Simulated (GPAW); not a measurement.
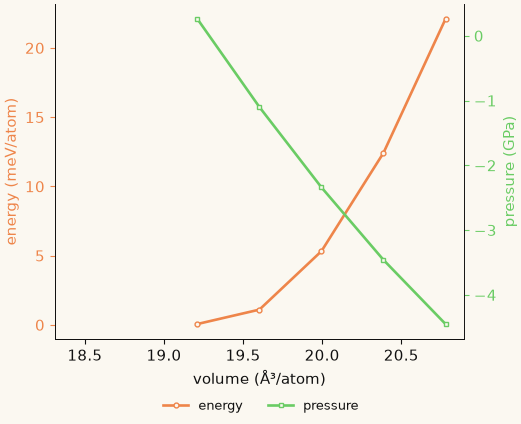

Plotted: energy and pressure against volume for MgAl₂Ge₂, space group P-3m1 (No. 164).

Cell as given: a = 4.094 Å, b = 4.094 Å, c = 6.754 Å, α = 90.00°, β = 90.00°, γ = 120.00°; 5 atoms.

Calculation (GPAW 26.7.0): PAW DFT in plane waves, on a grid or in atomic orbitals, no spin polarisation; energies at scaled volumes of the given cell, shape and fractions fixed, counted from the fit's minimum, third-order Birch-Murnaghan fit. Level: LDA.

```csv
setting,value
k mesh,6×6×3
occupations,Fermi–Dirac
smearing width,0.05 eV
potentials,GPAW PAW data sets (gpaw data 1.2.1)
wave cutoff,800 eV
program settings,basis pw
```

The points at volume 18.43 Å³/atom and 18.82 Å³/atom are left out of the plot. What values does the calculation give there?

| volume (Å³/atom) | energy (meV/atom) | pressure (GPa) |
| --- | --- | --- |
| 18.43 | 8.87 | 3.44 |
| 18.82 | 2.52 | 1.76 |

Caveats: the atomic fractions, and in a volume scan the shape, are frozen while scaling, which makes layered, chain and framework solids too stiff.

Run time: the LDA equation of state behind this (5 atoms in its input) took 3.6 min on one thread of Intel Xeon Platinum 8488C (Sapphire Rapids). The host was shared with other jobs, which can slow a run.
